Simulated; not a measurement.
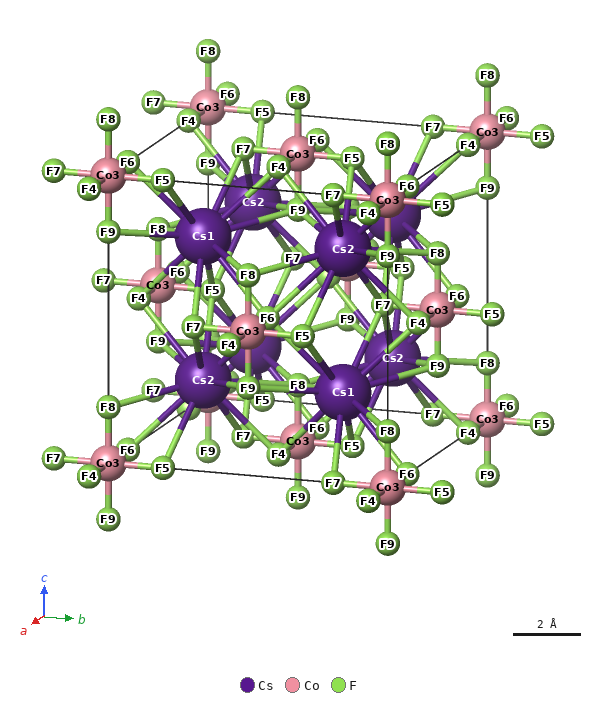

The input geometry of the first run (ball-and-stick view of the cell 4 times as large as that of the calculation, set on its symmetry axes, seen slightly off an axis; bonded neighbours outside the cell are drawn too; atoms are numbered from 1 in the order of the input).

**What a change does: band-structure calculation on Cs₂CoF₆**

System: Cs₂CoF₆ (9 atoms in the cell).
Method of the first run: DFT, PBE, all-electron LAPW, scalar-relativistic, spin-polarised.

The structure derives from an entry of the Crystallography Open Database. Text and figures count atoms from 1; the logs count them from 0 in places.

The input, the first run:
```yaml
crystal:
  lattice:
    - [0.0, 4.457, 4.457]
    - [4.457, 0.0, 4.457]
    - [4.457, 4.457, 0.0]
  atoms:
    - { symbol: Cs, position: [0.25, 0.25, 0.25] }
    - { symbol: Cs, position: [0.75, 0.75, 0.75] }
    - { symbol: Co, position: [0.0, 0.0, 0.0], spin: 2.0 }
    - { symbol: F, position: [0.805, 0.195, 0.195] }
    - { symbol: F, position: [0.195, 0.805, 0.195] }
    - { symbol: F, position: [0.195, 0.805, 0.805] }
    - { symbol: F, position: [0.805, 0.195, 0.805] }
    - { symbol: F, position: [0.195, 0.195, 0.805] }
    - { symbol: F, position: [0.805, 0.805, 0.195] }
magnetization:
  spin_polarized: true
kpoints:
  mp_grid: { grid: [6, 6, 6] }
  band_path:
    path:
      - [0.0, 0.0, 0.0]
      - [0.5, 0.0, 0.5]
      - [0.625, 0.25, 0.625]
      - [0.375, 0.375, 0.75]
      - [0.0, 0.0, 0.0]
      - [0.5, 0.5, 0.5]
      - [0.5, 0.25, 0.75]
      - [0.5, 0.0, 0.5]
    npoints: 8
scf:
  occupations: { method: fermi_dirac, width: 0.05 }
hamiltonian:
  xc: pbe
  pseudopotentials: { kind: all_electron, lapw: { basis_error: 0.0005 } }
output:
  forces: true
  stress: true
  eigenvalues: true
  populations: true
  dos: { projected: true, de: 0.2, e_range: [-14, 8] }
```

Hardware: 4 threads of an Arm (aarch64) CPU, shared host.

Output, shortened to warnings, some set-up lines, iterations and results (the first run):
```
Basis set: ecut = 613.8933090802813 eV, 6183 PW (Γ), exchange–correlation at level 2
Symmetry: 48 space group operations
k-points: 16 of 216
Initial density: superposition of atomic densities (chi_scale 0.1, normalization cell, long waves kept (reshape's long-wave potential 0.01 eV rms))
[...]
SCF iter   1: F=—  HF=-478007.604716 eV  |F-HF|=—  |Δ(HF+E_count)|=         —  Δρ=4.04e-2 (↑4.04e-2 ↓2.81e-2)  dr2=6.80e0  dr2_m=4.79e-1  M=1.000 μB ∫|m|=1.126 μB  β_m=0.30  …
SCF iter   2: F=—  HF=-478005.830323 eV  |F-HF|=—  |Δ(HF+E_count)|=    1.77e0  Δρ=2.11e-2 (↑2.11e-2 ↓1.78e-2)  dr2=2.15e0  dr2_m=2.83e-1  M=1.000 μB ∫|m|=1.115 μB  β_m=0.40  …
SCF iter   3: F=—  HF=-478005.267801 eV  |F-HF|=—  |Δ(HF+E_count)|=   5.63e-1  Δρ=1.36e-2 (↑1.36e-2 ↓6.09e-3)  dr2=6.67e-1  dr2_m=6.71e-2  M=1.000 μB ∫|m|=1.096 μB  β_m=0.44  …
SCF iter   4: F=—  HF=-478005.287728 eV  |F-HF|=—  |Δ(HF+E_count)|=   1.99e-2  Δρ=4.09e-3 (↑3.13e-3 ↓4.09e-3)  dr2=5.27e-2  dr2_m=1.35e-2  M=1.000 μB ∫|m|=1.079 μB  β_m=0.50  …
SCF iter   5: F=—  HF=-478005.292302 eV  |F-HF|=—  |Δ(HF+E_count)|=         —  Δρ=6.75e-4 (↑4.36e-4 ↓6.75e-4)  dr2=9.09e-4  dr2_m=1.99e-4  M=1.000 μB ∫|m|=1.069 μB  β_m=0.62  …
SCF iter   6: F=—  HF=-478005.292977 eV  |F-HF|=—  |Δ(HF+E_count)|=   6.75e-4  Δρ=2.48e-4 (↑7.04e-5 ↓2.48e-4)  dr2=1.17e-4  dr2_m=2.31e-5  M=1.000 μB ∫|m|=1.065 μB  β_m=0.68  …
SCF iter   7: F=—  HF=-478005.292999 eV  |F-HF|=—  |Δ(HF+E_count)|=   2.20e-5  Δρ=5.33e-5 (↑5.33e-5 ↓2.94e-5)  dr2=3.10e-6  dr2_m=1.73e-6  M=1.000 μB ∫|m|=1.064 μB  β_m=0.79  …
SCF iter   8: F=—  HF=-478005.292997 eV  |F-HF|=—  |Δ(HF+E_count)|=   2.43e-6  Δρ=1.35e-5 (↑1.35e-5 ↓7.29e-6)  dr2=5.35e-7  dr2_m=3.41e-8  M=1.000 μB ∫|m|=1.064 μB  β_m=0.78  …
SCF iter   9: F=—  HF=-478005.292996 eV  |F-HF|=—  |Δ(HF+E_count)|=   3.13e-7  Δρ=2.40e-6 (↑1.47e-6 ↓2.40e-6)  dr2=1.89e-8  dr2_m=3.35e-9  M=1.000 μB ∫|m|=1.064 μB  β_m=0.76  …
SCF iter  10: F=-478005.292996 eV  HF=-478005.292996 eV  |F-HF|=7.28e-9  |Δ(HF+E_count)|=   1.66e-8  Δρ=9.44e-7 (↑4.03e-7 ↓9.44e-7)  dr2=5.41e-9  dr2_m=1.98e-10  M=1.000 μB …
SCF 1 converged in 10 iterations: F = -478005.292996 eV  dr2 = 5.41e-9
NSCF: frozen V_eff on 57 k-points
SCF converged after 10 iterations
Magnetization: 1.0000 μB (76.0000 up, 75.0000 down)
Absolute magnetization: 1.0636 μB (∫|ρ↑−ρ↓|)
Spin contamination: 0.0028 ħ² per cell (⟨S²⟩ above its minimum at these occupations)
Per-site moments (μB) at R_I (Å): [(0.0023662532999857433, 0.9923151669213323), (0.0023662532999857433, 0.9923151669213323), (0.7682540679079057, 0.9461649345387658), (0.028662745689626234, 0.7920650395595883), (0.028662745689626234, 0.7920650395595883), (0.028662745689626234, 0.7920650395595883), …
Free energy (F): -478005.292996 eV
Harris-Foulkes:  -478005.292996 eV  (|F-HF|=7.28e-9)
Internal energy: -478005.203247 eV  (E = F + TS)
E sigma→0 (E₀):  -478005.248122 eV
Entropy (-TS):   -0.089749 eV (-9.972 meV/atom)
Fermi energy:    4.495460 eV
--- Per-component energies (eV) ---
  E_band       = -30857.038575
  E_kinetic    = 505307.736222
  E_xc         = -13807.010784
  E_electrostatic = -969505.928686  (all electrons and nuclei)
  E_smearing   = -0.089749  (= −TS)
  E_closure    = 0.000000  (closes the sum)
  E_atoms      = -477963.807880  (free atoms, spherical and without spin; not in F)
  Σ components = -478005.292996   (vs F -478005.292996, Δ=0.00e0)
  Basis errors (estimates in eV, not in F): energy 2.9e-4 per atom: plane waves 2.7e-4 (1.6e-4 summed), levels above the bands 1.1e-107, relativity 5.4e-8, radial functions 2.3e-5, core shells 3.9e-7; eigenvalues (radial functions only) 4.6e-6; not estimated: angular momenta, meshes, grids; target …
--- Forces (eV/Å), atoms counted from 1 ---
  atom   1  Cs    -0.00000000     0.00000000    -0.00000000
  atom   2  Cs    -0.00000000     0.00000000     0.00000000
  atom   3  Co     0.00000000    -0.00000000    -0.00000000
  atom   4  F      1.86476444     0.00000000    -0.00000000
  atom   5  F     -0.00000000     1.86476444    -0.00000000
  atom   6  F     -1.86476444    -0.00000000    -0.00000000
  atom   7  F      0.00000000    -1.86476444    -0.00000000
  atom   8  F      0.00000000    -0.00000000     1.86476444
  atom   9  F      0.00000000     0.00000000    -1.86476444
  max |Σ_I F_I| component: 6.66e-16 eV/Å
--- Stress (GPa, compression-positive) ---
        6.673103      -0.000000       0.000000
       -0.000000       6.673103       0.000000
        0.000000       0.000000       6.673103
  P = ⅓ Tr σ = 6.6731 GPa (66.731 kbar)
--- Löwdin populations: 9 sites ---
  site symbol       q [e]    m [muB]
     0     Cs     54.1227     0.0026
     1     Cs     54.1227     0.0026
[...]
```

For the second run the input was changed thus:
```diff
-  pseudopotentials: { kind: all_electron, lapw: { basis_error: 0.0005 } }
+  pseudopotentials: { kind: paw }
+  efg: { contact_densities: true }
+  bader: true
```

How does the second run compare with the first run?

The total energies belong to different models, so their difference says nothing on which is more stable or more accurate. The largest force goes from 1.865 to 1.887 eV/Å. The SCF takes 14 iterations against 10. The plane waves at Γ go from 6183 to 3479.

Output, shortened to warnings, some set-up lines, iterations and results (the second run):
```
Basis set: ecut = 420 eV, 3479 PW (Γ), exchange–correlation on 90×90×90 points (8 copies of the dense FFT grid, shifted against one another)
Symmetry: 48 space group operations
k-points: 16 of 216
Initial density: superposition of atomic densities (chi_scale 0.1, normalization cell, long waves kept (reshape's long-wave potential 0.00 eV rms))
[...]
SCF iter   1: F=—  HF=-21326.071206 eV  |F-HF|=—  |Δ(HF+E_count)|=         —  Δρ=1.11e-1 (↑6.31e-2 ↓1.11e-1)  dr2=3.70e1  dr2_m=2.26e0  M=1.000 μB ∫|m|=1.113 μB  β_m=0.30  …
SCF iter   2: F=—  HF=-21323.785536 eV  |F-HF|=—  |Δ(HF+E_count)|=    2.29e0  Δρ=3.52e-2 (↑3.37e-2 ↓3.52e-2)  dr2=5.19e0  dr2_m=9.30e-1  M=1.000 μB ∫|m|=1.099 μB  β_m=0.35  …
SCF iter   3: F=—  HF=-21322.754820 eV  |F-HF|=—  |Δ(HF+E_count)|=    1.03e0  Δρ=2.09e-2 (↑2.09e-2 ↓1.94e-2)  dr2=2.38e0  dr2_m=3.27e-1  M=1.000 μB ∫|m|=1.088 μB  β_m=0.58  …
SCF iter   4: F=—  HF=-21321.969881 eV  |F-HF|=—  |Δ(HF+E_count)|=   7.85e-1  Δρ=9.32e-3 (↑9.32e-3 ↓8.28e-3)  dr2=7.58e-1  dr2_m=8.46e-4  M=1.000 μB ∫|m|=1.064 μB  β_m=0.64  …
SCF iter   5: F=—  HF=-21321.778521 eV  |F-HF|=—  |Δ(HF+E_count)|=   1.91e-1  Δρ=4.16e-3 (↑3.19e-3 ↓4.16e-3)  dr2=2.05e-1  dr2_m=2.97e-3  M=1.000 μB ∫|m|=1.059 μB  β_m=0.82  …
[... 5 lines ...]
SCF iter  11: F=—  HF=-21321.751377 eV  |F-HF|=—  |Δ(HF+E_count)|=   2.87e-5  Δρ=3.60e-5 (↑3.07e-5 ↓3.60e-5)  dr2=7.16e-6  dr2_m=2.18e-8  M=1.000 μB ∫|m|=1.058 μB  β_m=1.00  …
SCF iter  12: F=—  HF=-21321.751261 eV  |F-HF|=—  |Δ(HF+E_count)|=   1.15e-4  Δρ=1.10e-5 (↑9.48e-6 ↓1.10e-5)  dr2=6.58e-7  dr2_m=4.36e-9  M=1.000 μB ∫|m|=1.058 μB  β_m=1.00  …
SCF iter  13: F=—  HF=-21321.751262 eV  |F-HF|=—  |Δ(HF+E_count)|=   2.06e-7  Δρ=6.82e-6 (↑6.12e-6 ↓6.82e-6)  dr2=2.23e-7  dr2_m=1.27e-9  M=1.000 μB ∫|m|=1.058 μB  β_m=0.92  …
SCF iter  14: F=-21321.751262 eV  HF=-21321.751262 eV  |F-HF|=3.42e-8  |Δ(HF+E_count)|=   1.26e-8  Δρ=2.62e-6 (↑1.98e-6 ↓2.62e-6)  dr2=3.95e-8  dr2_m=2.73e-10  M=1.000 μB …
SCF 1 converged in 14 iterations: F = -21321.751262 eV  dr2 = 3.95e-8
NSCF: frozen V_eff on 57 k-points
SCF converged after 14 iterations
Magnetization: 1.0000 μB (39.0000 up, 38.0000 down)
Absolute magnetization: 1.0625 μB (∫|ρ↑−ρ↓|, with the PAW one-centre terms)
Spin contamination: 0.0030 ħ² per cell (⟨S²⟩ above its minimum at these occupations)
Per-site moments (μB) at R_I (Å): [(0.003763904157234355, 1.315660920488735), (0.0037639041572345446, 1.3156609204887348), (0.7173106326430425, 0.717019875), (0.028262398110481767, 0.717019875), (0.028262398110481615, 0.717019875), (0.02826239811048173, 0.717019875), (0.028262398110481635, …
Free energy (F): -21321.751262 eV
Harris-Foulkes:  -21321.751262 eV  (|F-HF|=3.42e-8)
Internal energy: -21321.661511 eV  (E = F + TS)
E sigma→0 (E₀):  -21321.706386 eV
Entropy (-TS):   -0.089751 eV (-9.972 meV/atom)
Fermi energy:    3.055287 eV
--- Per-component energies (eV) ---
  E_band       = -864.134494
  E_kinetic    = 1976.841190
  E_local      = -11889.766899  (includes V_loc(G=0)·N_el)
  E_nonlocal   = 946.170549
  E_hartree    = 5040.814591
  E_xc         = -988.267955
  E_vxc        = -1074.169055  (∫ρ·V_xc dr)
  E_paw        = -12840.175150  (= ΣΔE_a)
  E_vpaw       = -904.833808  (= ΣTr[D̂ρ^β])
  E_aug_tail   = 0.012745  (compensation charges beyond the density's cutoff)
  E_ewald      = -3567.290581
  E_smearing   = -0.089751  (= −TS)
  E_closure    = -0.000000  (closes the sum)
  Σ components = -21321.751262   (vs F -21321.751262, Δ=0.00e0)
--- Forces (eV/Å), atoms counted from 1 ---
  atom   1  Cs     0.00000000     0.00000000     0.00000000
  atom   2  Cs    -0.00000000     0.00000000     0.00000000
  atom   3  Co     0.00000000     0.00000000     0.00000000
  atom   4  F      1.88667741     0.00000000     0.00000000
  atom   5  F     -0.00000000     1.88667741    -0.00000000
  atom   6  F     -1.88667741    -0.00000000    -0.00000000
  atom   7  F      0.00000000    -1.88667741     0.00000000
  atom   8  F      0.00000000    -0.00000000     1.88667741
  atom   9  F     -0.00000000     0.00000000    -1.88667741
  max |Σ_I F_I| component: 1.78e-15 eV/Å
--- Stress (GPa, compression-positive) ---
        6.750885       0.000000       0.000000
       -0.000000       6.750885       0.000000
        0.000000      -0.000000       6.750885
  P = ⅓ Tr σ = 6.7509 GPa (67.509 kbar)
--- PAW observables at the nuclei: V_zz in 10²¹ V/m², potentials from the cell's mean, atoms counted from 1 ---
  atom   1  Cs V_zz =    -0.000000   η = 0.0000   by run symmetry: forbidden
            electrostatic potential = -9373.279491 V   contact ρ = 1900599.481597 e/Å³   contact ρ_s (e/Å³): all electrons +0.062594, valence +0.043034
[...]
```

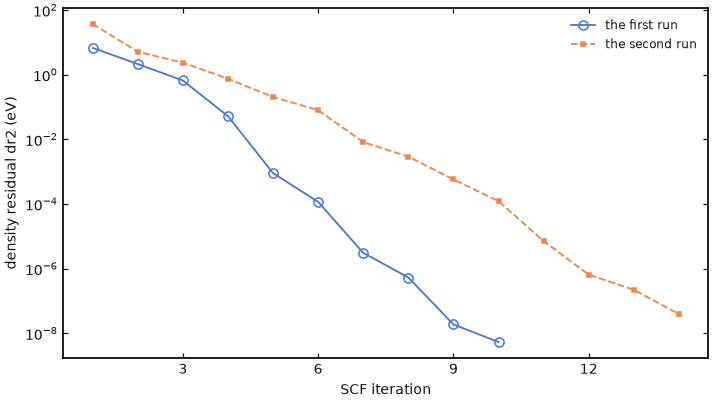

Convergence of the two runs: density residual dr2 against the SCF iteration. The first run takes 10 iterations in all, and the second run takes 14.

The two runs side by side:

```tsv
quantity	the first run	the second run
outcome	converged	converged
free energy per atom (eV)	−53111.6992	−2369.0835
energy per atom, smearing taken to zero (eV)	−53111.6942	−2369.0785
net moment of the cell (μB)	1.00	1.00
absolute moment of the cell (μB)	1.06	1.06
pressure (GPa)	6.67	6.75
largest force (eV/Å)	1.865	1.887
SCF iterations	10	14
irreducible k-points	16	16
plane waves at Γ	6183	3479
wall time (shared host)	11 min	46 s
```

For the first run: The cell is under a pressure of 6.7 GPa at this level, so it is not at its volume of zero pressure. For the second run: Warnings: the field gradients leave out spin–orbit coupling. The cell is under a pressure of 6.8 GPa at this level, so it is not at its volume of zero pressure.
